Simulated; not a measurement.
## Two runs on Ir

System: Ir (P-1, 2 atoms in the cell).
Method of run 1: DFT PBE, scalar-relativistic, plane waves, PAW, no spin polarisation.

The structure derives from a Materials Project entry. Text and figures count atoms from 1; the logs count them from 0 in places.

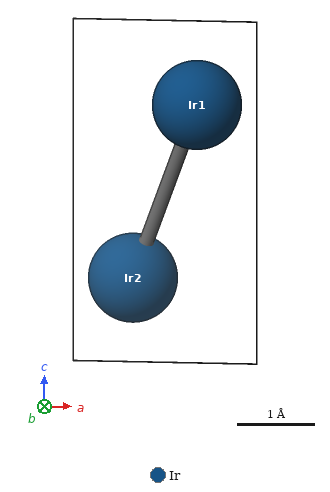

Figure 1. The structure as given in the input (ball-and-stick view of the cell of the calculation, along the b axis; atoms are numbered from 1 in the order of the input). Near neighbours in the crystal (not all of them lie inside the picture): Ir has 12 Ir at 2.66 to 2.78 Å.

**Input, run 1**
```yaml
crystal:
  lattice:
    - [2.7576401357, -0.0070894571, -0.0268419873]
    - [-1.3849597178, 2.4128247988, 0.0060639188]
    - [-0.0434974853, -0.0137665154, 4.4449879172]
  atoms:
    - { symbol: Ir, position: [0.6742345053, 0.3311476347, 0.75431845] }
    - { symbol: Ir, position: [0.3257654947, 0.6688523653, 0.24568155] }
basis:
  ecutwfc: 420
kpoints:
  mp_grid: { grid: [12, 12, 8] }
hamiltonian:
  xc: pbe
scf:
  occupations: { method: gaussian, width: 0.15 }
output:
  forces: true
  stress: true
  eigenvalues: true
```

Command:
```bash
dft run input.yaml --threads 1 --pin off --max-ram 2560MiB --backend cpu --events-out ev --progress --plain --runs-dir out
```

Hardware: 1 thread of Arm Neoverse V1, 24 GiB of memory available, shared host.

**Output, shortened to warnings, some set-up lines, iterations and results (run 1)**
```
Basis set: ecut = 420 eV, 581 PW (Γ), exchange–correlation on 40×40×60 points (8 copies of the dense FFT grid, shifted against one another)
Symmetry: 2 space group operations
k-points: 580 of 1152
Initial density: superposition of atomic densities (neutral atoms: chi_scale 0, normalization atom), corrected by the library's trained network
[...]
SCF iter   1: F=—  HF=-23870.456822 eV  |F-HF|=—  |Δ(HF+E_count)|=         —  Δρ=8.58e-3  dr2=7.08e-3  ethr=1.77e-3  ⟨swp⟩=4.4  Hψ=45331  notcnv=0
SCF iter   2: F=—  HF=-23870.460693 eV  |F-HF|=—  |Δ(HF+E_count)|=   3.87e-3  Δρ=5.01e-3  dr2=2.51e-3  ethr=2.08e-5  ⟨swp⟩=2.3  Hψ=20638  notcnv=0
SCF iter   3: F=—  HF=-23870.462316 eV  |F-HF|=—  |Δ(HF+E_count)|=   1.62e-3  Δρ=2.85e-4  dr2=1.10e-5  ethr=7.39e-6  ⟨swp⟩=2.0  Hψ=17409  notcnv=0
SCF iter   4: F=—  HF=-23870.462340 eV  |F-HF|=—  |Δ(HF+E_count)|=   2.34e-5  Δρ=1.14e-4  dr2=9.12e-6  ethr=3.23e-8  ⟨swp⟩=2.6  Hψ=20927  notcnv=0
SCF iter   5: F=—  HF=-23870.462338 eV  |F-HF|=—  |Δ(HF+E_count)|=   1.65e-6  Δρ=4.81e-5  dr2=1.97e-6  ethr=2.68e-8  ⟨swp⟩=2.0  Hψ=17329  notcnv=0
SCF iter   6: F=-23870.462338 eV  HF=-23870.462338 eV  |F-HF|=7.16e-8  |Δ(HF+E_count)|=   4.52e-7  Δρ=1.08e-5  dr2=8.70e-8  ethr=2.94e-10  ⟨swp⟩=3.0  Hψ=44754  notcnv=0
SCF 1 converged in 6 iterations: F = -23870.462338 eV  dr2 = 8.70e-8
SCF converged after 6 iterations
Free energy (F): -23870.462338 eV
Harris-Foulkes:  -23870.462338 eV  (|F-HF|=7.16e-8)
Internal energy: -23870.434222 eV  (E = F + TS)
E sigma→0 (E₀):  -23870.448280 eV
Entropy (-TS):   -0.028116 eV (-14.058 meV/atom)
Fermi energy:    24.607098 eV
--- Per-component energies (eV) ---
  E_band       = -203.832160
  E_kinetic    = 1243.798511
  E_local      = -2229.867891  (includes V_loc(G=0)·N_el)
  E_nonlocal   = 145.083878
  E_hartree    = 849.836970
  E_xc         = -535.101676
  E_vxc        = -599.066774  (∫ρ·V_xc dr)
  E_paw        = -18446.597535  (= ΣΔE_a)
  E_vpaw       = -463.453112  (= ΣTr[D̂ρ^β])
  E_aug_tail   = 0.000117  (compensation charges beyond the density's cutoff)
  E_ewald      = -4897.586596
  E_smearing   = -0.028116  (= −TS)
  E_closure    = 0.000000  (closes the sum)
  Σ components = -23870.462338   (vs F -23870.462338, Δ=0.00e0)
--- Forces (eV/Å), atoms counted from 1 ---
  atom   1  Ir    -0.28882594     0.00941284    -0.54207801
  atom   2  Ir     0.28882594    -0.00941284     0.54207801
  max |Σ_I F_I| component: 0.00e0 eV/Å
--- Stress (GPa, compression-positive) ---
       -3.676480       1.505645       2.254332
        1.505645      -7.072254       0.753926
        2.254331       0.753926      -1.053657
  P = ⅓ Tr σ = -3.9341 GPa (-39.341 kbar)
```

For run 2 the input was changed thus:
```diff
-    - [2.7576401357, -0.0070894571, -0.0268419873]
-    - [-1.3849597178, 2.4128247988, 0.0060639188]
-    - [-0.0434974853, -0.0137665154, 4.4449879172]
+    - [2.7453405992, 1.6599e-05, 7.57216e-05]
+    - [-1.3726556226, 2.3775039823, 6.7787e-06]
+    - [0.0002522024, 0.0001236195, 4.462175807]
-    - { symbol: Ir, position: [0.6742345053, 0.3311476347, 0.75431845] }
-    - { symbol: Ir, position: [0.3257654947, 0.6688523653, 0.24568155] }
+    - { symbol: Ir, position: [0.6666666572, 0.3333325491, 0.7500003914] }
+    - { symbol: Ir, position: [0.3333333428, 0.6666674509, 0.2499996086] }
-  ecutwfc: 420
+  ecutwfc: "450 eV"
```

How does run 2 compare with run 1?

With the same functional and potentials, run 2 lies 16.9 meV per atom lower (other lines of the input change too). The pressure goes from −3.93 to −0.01 GPa. The largest force goes from 0.614 to 0.000 eV/Å. The volume per atom goes from 14.76 to 14.56 Å³. The number of SCF iterations is the same. The irreducible k-points go from 580 to 320. The plane waves at Γ go from 581 to 623. On the same kind of shared host run 2 took about 0.53 times as long.

**Output, shortened to warnings, some set-up lines, iterations and results (run 2)**
```
Warning: the atoms were moved onto the symmetric positions of the space group found under crystal.symmetry.tolerance 1.0e-5 (fractional; no operation is sought that the atoms, as they stand in a round, miss by more than twice it, and no atom is moved by as much as it), and the run uses the moved positions. Before a round's move an operation carried an atom to 4.28e-6 Å from where it should land, …
Warning: 2 symmetry operations that the atoms keep within the bar at which the run's group was sought (crystal.symmetry.tolerance 1.0e-5, or twice it) were not taken beside the 4 unitary ones that the detection took (of a slab, those that keep its plane). If the more symmetric cell is meant, write the vectors of crystal.lattice to more decimals, or, with the positions in fractional coordinates, …
Basis set: ecut = 450 eV, 623 PW (Γ), exchange–correlation on 40×40×64 points (8 copies of the dense FFT grid, shifted against one another)
Symmetry: 4 space group operations
k-points: 320 of 1152
Initial density: superposition of atomic densities (neutral atoms: chi_scale 0, normalization atom), corrected by the library's trained network
[...]
SCF iter   1: F=—  HF=-23870.490447 eV  |F-HF|=—  |Δ(HF+E_count)|=         —  Δρ=8.40e-3  dr2=6.38e-3  ethr=1.77e-3  ⟨swp⟩=4.5  Hψ=25129  notcnv=0
SCF iter   2: F=—  HF=-23870.494419 eV  |F-HF|=—  |Δ(HF+E_count)|=   3.97e-3  Δρ=4.92e-3  dr2=2.27e-3  ethr=1.88e-5  ⟨swp⟩=2.1  Hψ=11368  notcnv=0
SCF iter   3: F=—  HF=-23870.496059 eV  |F-HF|=—  |Δ(HF+E_count)|=   1.64e-3  Δρ=2.63e-4  dr2=7.09e-6  ethr=6.68e-6  ⟨swp⟩=2.0  Hψ=9611  notcnv=0
SCF iter   4: F=—  HF=-23870.496057 eV  |F-HF|=—  |Δ(HF+E_count)|=   1.71e-6  Δρ=4.69e-5  dr2=3.43e-7  ethr=2.08e-8  ⟨swp⟩=2.0  Hψ=9767  notcnv=0
SCF iter   5: F=-23870.496057 eV  HF=-23870.496057 eV  |F-HF|=1.20e-8  |Δ(HF+E_count)|=   1.03e-8  Δρ=9.81e-6  dr2=1.85e-8  ethr=1.01e-9  ⟨swp⟩=2.0  Hψ=10902  notcnv=0
SCF iter   6: F=-23870.496057 eV  HF=-23870.496057 eV  |F-HF|=6.19e-9  |Δ(HF+E_count)|=   3.17e-9  Δρ=3.07e-6  dr2=7.04e-9  ethr=5.45e-11  ⟨swp⟩=2.1  Hψ=22965  notcnv=0
SCF 1 converged in 6 iterations: F = -23870.496057 eV  dr2 = 7.04e-9
SCF converged after 6 iterations
Free energy (F): -23870.496057 eV
Harris-Foulkes:  -23870.496057 eV  (|F-HF|=6.19e-9)
Internal energy: -23870.470255 eV  (E = F + TS)
E sigma→0 (E₀):  -23870.483156 eV
Entropy (-TS):   -0.025802 eV (-12.901 meV/atom)
Fermi energy:    25.022286 eV
--- Per-component energies (eV) ---
  E_band       = -191.193476
  E_kinetic    = 1244.865111
  E_local      = -2194.870573  (includes V_loc(G=0)·N_el)
  E_nonlocal   = 145.087790
  E_hartree    = 838.467258
  E_xc         = -535.541089
  E_vxc        = -599.663527  (∫ρ·V_xc dr)
  E_paw        = -18446.671988  (= ΣΔE_a)
  E_vpaw       = -463.547053  (= ΣTr[D̂ρ^β])
  E_aug_tail   = 0.000100  (compensation charges beyond the density's cutoff)
  E_ewald      = -4921.806863
  E_smearing   = -0.025802  (= −TS)
  E_closure    = 0.000000  (closes the sum)
  Σ components = -23870.496057   (vs F -23870.496057, Δ=0.00e0)
--- Forces (eV/Å), atoms counted from 1 ---
  atom   1  Ir     0.00002676     0.00001545    -0.00011405
  atom   2  Ir    -0.00002676    -0.00001545     0.00011405
  max |Σ_I F_I| component: 0.00e0 eV/Å
--- Stress (GPa, compression-positive) ---
       -0.003846      -0.002821      -0.007611
       -0.002821      -0.000588      -0.004394
       -0.007611      -0.004394      -0.013063
  P = ⅓ Tr σ = -0.0058 GPa (-0.058 kbar)
```

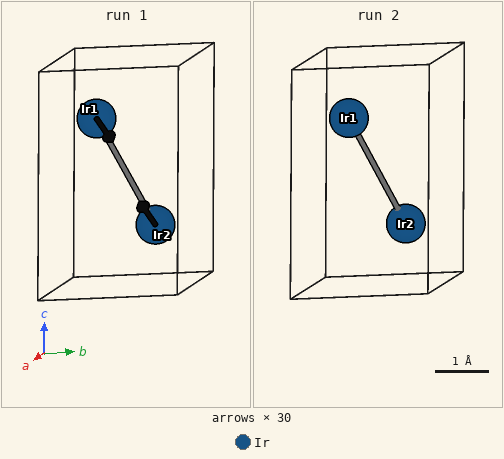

Figure 2. The two input geometries at one scale (ball-and-stick view of the cell of the calculation, seen slightly off an axis). The black arrows on the first give the shifts of the atoms relative to the cell, with their mean removed, magnified 30 times. The largest moves relative to the cell, 0.031 Å, are those of Ir1 and Ir2. (The mean shift of all atoms is removed.) The drawn cell changes as follows: a 2.758 → 2.745 Å (−0.5 %), b 2.782 → 2.745 Å (−1.3 %), c 4.445 → 4.462 Å (+0.4 %), α 89.7° → 90.0°, β 91.1° → 90.0°; the volume changes by −1.4 %. Among the contacts that change: Ir1–Ir2 2.657 → 2.737 Å, Ir1–Ir1 2.782 → 2.745 Å.

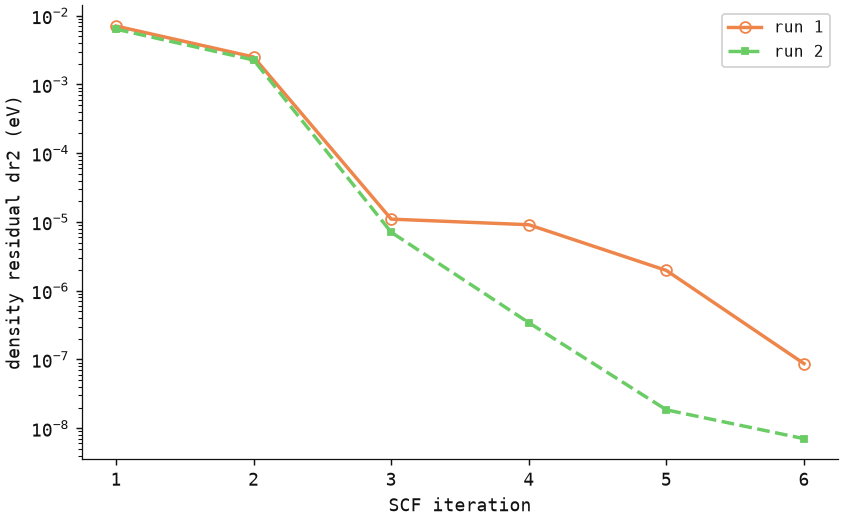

Figure 3. Convergence of the two runs: density residual dr2 against the SCF iteration. Run 1 takes 6 iterations in all, and run 2 takes 6.

**The two runs side by side**

```csv
quantity,run 1,run 2
outcome,converged,converged
free energy per atom (eV),−11935.2312,−11935.2480
"energy per atom, smearing taken to zero (eV)",−11935.2241,−11935.2416
gap on the mesh (eV),0.00,0.00
pressure (GPa),−3.93,−0.01
volume per atom (Å³),14.76,14.56
largest force (eV/Å),0.614,0.000
SCF iterations,6,6
irreducible k-points,580,320
plane waves at Γ,581,623
wall time (shared host),17 s,9.2 s
```

For both runs: Spin–orbit coupling is left out, which matters for Ir. For run 2: Warnings: near-symmetries of the structure were not used; the structure was made exactly symmetric.
